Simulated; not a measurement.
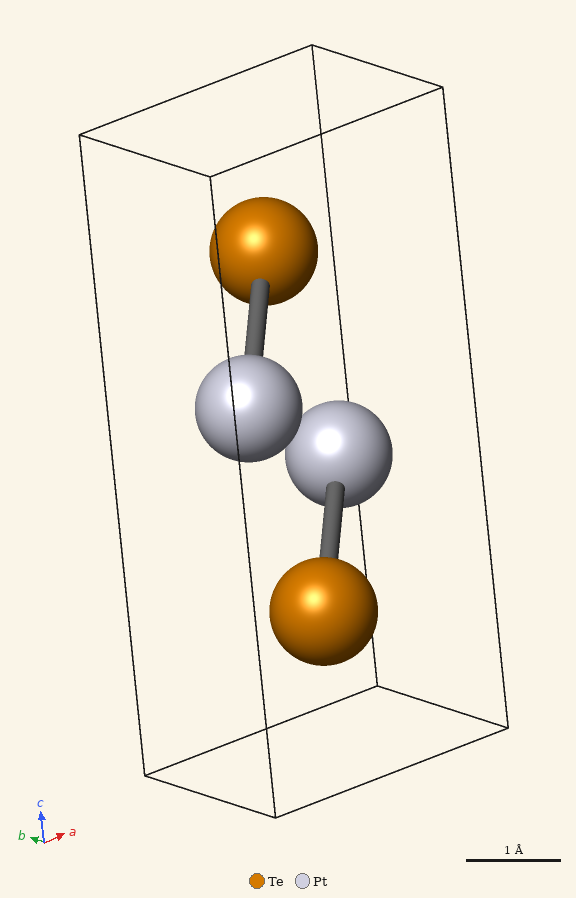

Drawn in the ball-and-stick manner and seen slightly off an axis. The lines enclose the cell (the run's own, in a reduced setting); boundary atoms appear with their images.

```
CELL_PARAMETERS angstrom
-1.98582 3.43954 0.00000
-3.97164 0.00000 0.00000
-1.98582 1.14651 6.54800
ATOMIC_POSITIONS crystal
Te 0.39948 0.39948 0.80156
Te 0.60052 0.60052 0.19844
Pt 0.12929 0.12929 0.61214
Pt 0.87071 0.87071 0.38786
```

Calculation details: DFT r2SCAN, scalar-relativistic, plane waves, PAW; plane waves to 500 eV, k-points about 0.15 Å⁻¹ apart, Gaussian smearing of 0.1 eV, no spin polarisation.

Give the Bader charge of each element.

Answer. Te +0.38 e; Pt -0.38 e.

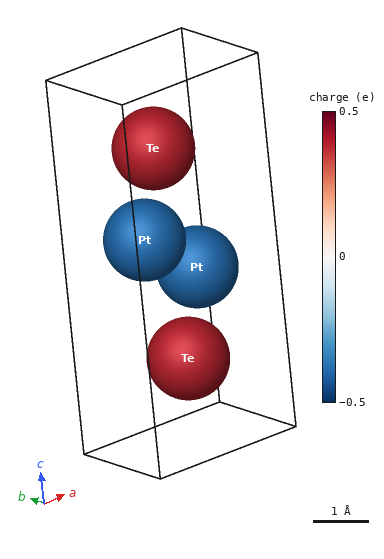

The atoms coloured by those charges.

The structure comes from a structure as deposited in the Crystallography Open Database. Earlier steps of the study may have refined or changed the cell and positions. An electronic-structure calculation with the program was run on it.

The r2SCAN single point behind this (4 atoms in its input) needed 5.1 min of wall time on one thread (processor not recorded). The command was `dft run input.yaml --threads 1 --pin off --max-ram 2560MiB --backend cpu --events-out ev --progress --plain --runs-dir out`. The program was a development build.
